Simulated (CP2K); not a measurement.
## SnSeS: 6 runs along one coordinate

System: SnSeS (P3m1, 3 atoms in the cell).
Method: Kohn-Sham DFT of a periodic cell, PBEsol, GTH-PBE with UZH-TZVP basis, no spin polarisation (CP2K 2026.2).

The 6 runs differ only in the geometry, by an even scaling of the cell at fixed fractional positions. The structure derives from a Materials Project entry.

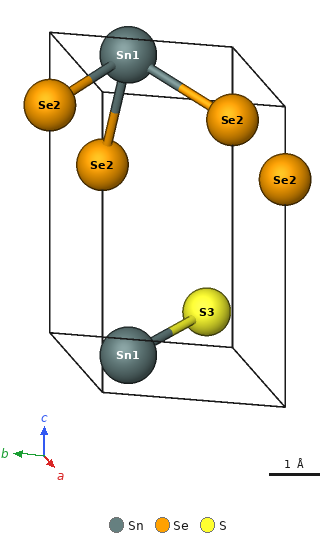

Figure 1. The structure of run 4 (ball-and-stick view of the cell of the calculation, seen at an oblique angle; atoms are numbered from 1 in the order of the input). An atom can appear more than once, as a periodic image.

### Input of run 4
```
&GLOBAL
  PROJECT snses_eos
  RUN_TYPE ENERGY_FORCE
  PRINT_LEVEL LOW
&END GLOBAL
&FORCE_EVAL
  METHOD QS
  STRESS_TENSOR ANALYTICAL
  &DFT
    BASIS_SET_FILE_NAME BASIS_MOLOPT_UZH
    POTENTIAL_FILE_NAME POTENTIAL_UZH
    WFN_RESTART_FILE_NAME previous-RESTART.kp
    &MGRID
      CUTOFF 450
      REL_CUTOFF 60
      NGRIDS 4
    &END MGRID
    &QS
      METHOD GPW
      EPS_DEFAULT 1.0E-10
    &END QS
    &KPOINTS
      SCHEME MONKHORST-PACK 8 8 4
      GAMMA_CENTERED T
      SYMMETRY T
      SYMMETRY_BACKEND SPGLIB
    &END KPOINTS
    &SCF
      SCF_GUESS RESTART
      EPS_SCF 1.0E-6
      MAX_SCF 100
      ADDED_MOS 12
      CHOLESKY OFF
      EPS_EIGVAL 1.0E-7
      &DIAGONALIZATION ON
        ALGORITHM STANDARD
      &END DIAGONALIZATION
      &MIXING ON
        METHOD BROYDEN_MIXING
        ALPHA 0.4
        BETA 1.5
        NBUFFER 8
      &END MIXING
      &SMEAR ON
        METHOD FERMI_DIRAC
        ELECTRONIC_TEMPERATURE [K] 580.226
      &END SMEAR
    &END SCF
    &XC
      &XC_FUNCTIONAL
        &GGA_X_PBE_SOL
        &END GGA_X_PBE_SOL
        &GGA_C_PBE_SOL
        &END GGA_C_PBE_SOL
      &END XC_FUNCTIONAL
    &END XC
    &PRINT
      &KPOINTS ON
      &END KPOINTS
      &MULLIKEN ON
      &END MULLIKEN
      &MO ON
        ENERGIES T
        OCCUPATION_NUMBERS T
        &EACH
          QS_SCF 0
        &END EACH
        ADD_LAST NUMERIC
      &END MO
    &END PRINT
  &END DFT
  &SUBSYS
    &CELL
      A 3.7851054404 0.0000000000 0.0000000000
      B -1.8925527202 3.2779974674 0.0000000000
      C 0.0000000000 0.0000000000 6.4061720993
      PERIODIC XYZ
    &END CELL
    &COORD
      Sn  -0.0000000002 2.1853316450 0.0489819762
      Se  0.0000000000 0.0000000000 4.8540232238
      S   1.8925527204 1.0926658224 1.5031733054
    &END COORD
    &KIND Sn
      BASIS_SET TZVP-MOLOPT-PBE-GTH-q4
      POTENTIAL GTH-PBE-q4
    &END KIND
    &KIND Se
      BASIS_SET TZVP-MOLOPT-PBE-GTH-q6
      POTENTIAL GTH-PBE-q6
    &END KIND
    &KIND S
      BASIS_SET TZVP-MOLOPT-PBE-GTH-q6
      POTENTIAL GTH-PBE-q6
    &END KIND
    &PRINT
      &ATOMIC_COORDINATES ON
      &END ATOMIC_COORDINATES
      &CELL ON
      &END CELL
    &END PRINT
  &END SUBSYS
  &PRINT
    &FORCES ON
    &END FORCES
    &STRESS_TENSOR ON
    &END STRESS_TENSOR
  &END PRINT
&END FORCE_EVAL
```

Command:
```bash
OMP_NUM_THREADS=1 cp2k.psmp -i snses_eos.inp -o snses_eos.out
```

Run 3 differs from it as follows:
```diff
-      A 3.7851054404 0.0000000000 0.0000000000
-      B -1.8925527202 3.2779974674 0.0000000000
-      C 0.0000000000 0.0000000000 6.4061720993
+      A 3.7349656898 0.0000000000 0.0000000000
+      B -1.8674828449 3.2345751696 0.0000000000
+      C 0.0000000000 0.0000000000 6.3213121458
-      Sn  -0.0000000002 2.1853316450 0.0489819762
-      Se  0.0000000000 0.0000000000 4.8540232238
-      S   1.8925527204 1.0926658224 1.5031733054
+      Sn  -0.0000000002 2.1563834465 0.0483331319
+      Se  0.0000000000 0.0000000000 4.7897239545
+      S   1.8674828451 1.0781917231 1.4832613806
```

### Results, with one run withheld

| run | volume per atom (Å³) | free energy per atom, from the lowest run given (meV) | pressure (GPa) | gap on the mesh (eV) |
| --- | --- | --- | --- | --- |
| 1 | 24.417 | 50.18 | 7.31 | 1.04 |
| 2 | 24.936 | 29.61 | 5.41 | 1.00 |
| 3 | 25.456 | ? | ? | ? |
| 4 | 26.495 | 0.59 | 0.81 | 0.90 |
| 5 | 27.015 | 0.00 | −0.42 | 0.87 |
| 6 | 27.534 | 3.19 | −1.52 | 0.84 |

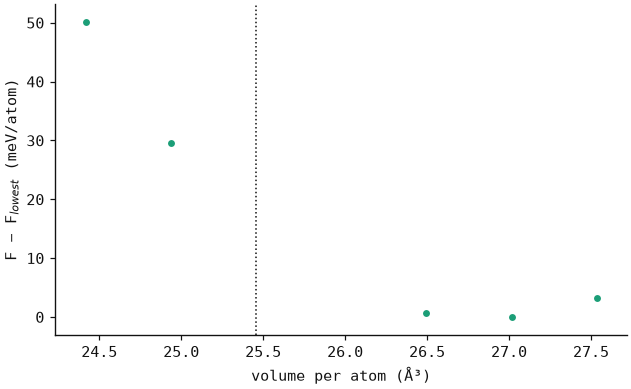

Figure 2. Free energy per atom of the runs given; the dotted line marks run 3.

Fit the runs given and predict run 3.

A cubic polynomial in V^(−2/3) (the Birch–Murnaghan form), fitted to the 5 runs given, misses them by under 0.01 meV per atom. With x = V^(−2/3) − 0.11385 Å⁻², it reads F = 4.6446 + 4324.2 x + 9.6257e+05 x² + 2.7346e+06 x³ (meV per atom). At run 3 it gives 14.87 meV per atom, and the run itself gives 14.88. The slope of the fit gives a pressure −dF/dV of 3.70 GPa there, and the run prints 3.71 GPa. The fit has its minimum at 26.829 Å³ per atom, where V d²F/dV² gives 62.4 GPa. Cell shape and fractional positions are held, so this is the stiffness under even scaling; the relaxed bulk modulus wasn't computed and can be far lower in a crystal of layers, chains or molecules like this one. The gap on the mesh goes, without turning, from 1.04 eV in run 1 to 0.84 eV in run 6; run 3 has 0.97 eV. These are gaps of this functional on this mesh, which can miss the band edges; they aren't the measured gap.

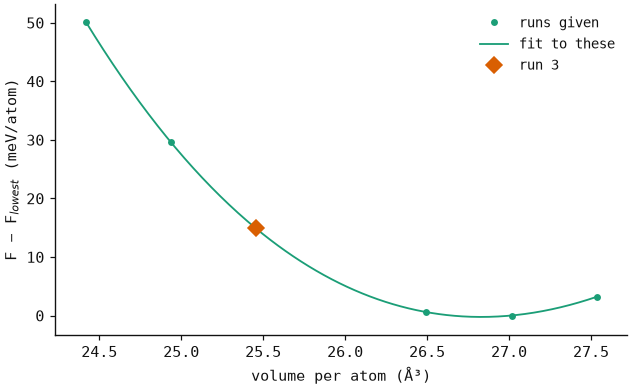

Figure 3. The fit and the withheld run.

### Some lines of the output (run 3)
```
[...]
 CELL| Volume [angstrom^3]:                                            76.367944
 CELL_REF| Volume [angstrom^3]:                                        76.367944
                        Smear method:                                FERMI_DIRAC
  Step     Update method      Time    Convergence         Total energy    Change
  Fermi energy:                                                 0.13380480754764
  Total energy:                                               -23.10623728884410
  Total energy (extrapolated to T->0):                        -23.10623716568737
 MO| E(Fermi):            0.133805 a.u.          3.641014 eV
```

Time and hardware: 6 timed runs behind this (PBEsol single point; inputs of 3 atoms) took 9.8 to 11 s of wall time each (median 10 s), on one thread of AMD EPYC 9R45 (Zen 5). The hosts were shared, so the times are rough.
